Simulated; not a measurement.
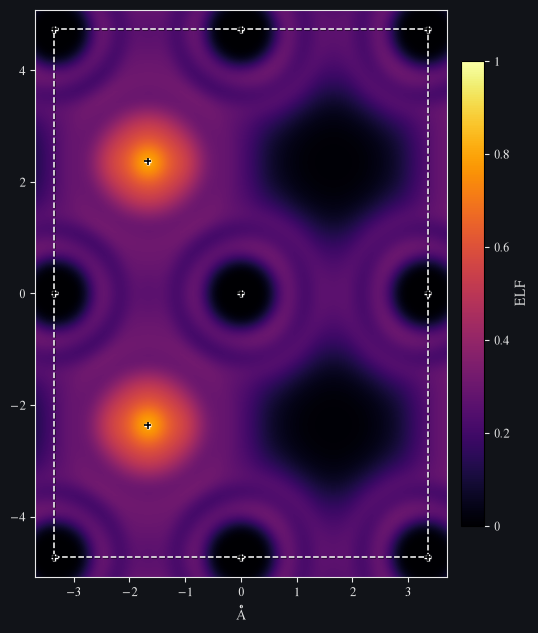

The ELF on a plane through atoms (crosses mark nuclei in the plane).

The calculation used DFT PBE, scalar-relativistic, plane waves, PAW.

Candidates:
A. Ga₂O₃ (slab), a = 3.08 Å, b = 6.42 Å, c = 30.88 Å, α = 90.00°, β = 90.00°, γ = 103.91°. 
B. ZnSb, a = 6.28 Å, b = 7.81 Å, c = 8.22 Å, α = 90.00°, β = 90.00°, γ = 90.00°. Space group Pbca.
C. In₂Au, a = 6.69 Å, b = 6.69 Å, c = 6.69 Å, α = 90.00°, β = 90.00°, γ = 90.00°. Space group Fm-3m; computed without spin polarisation.

Which system is this?

Answer. Candidate C: In₂Au on the (101) plane of the conventional cell, which holds In and Au. In–Au (2.90 Å): the ELF is about 0.30 at the midpoint (no localised pair shows between them).

Run times: 3 timed runs behind this (inputs of 3 to 30 atoms) took 19 s to 20 min of wall time each, on 1 to 8 threads of Arm Neoverse V1 or Intel Xeon 6975P-C (Granite Rapids). The hosts were shared with other jobs. The program was a development build.
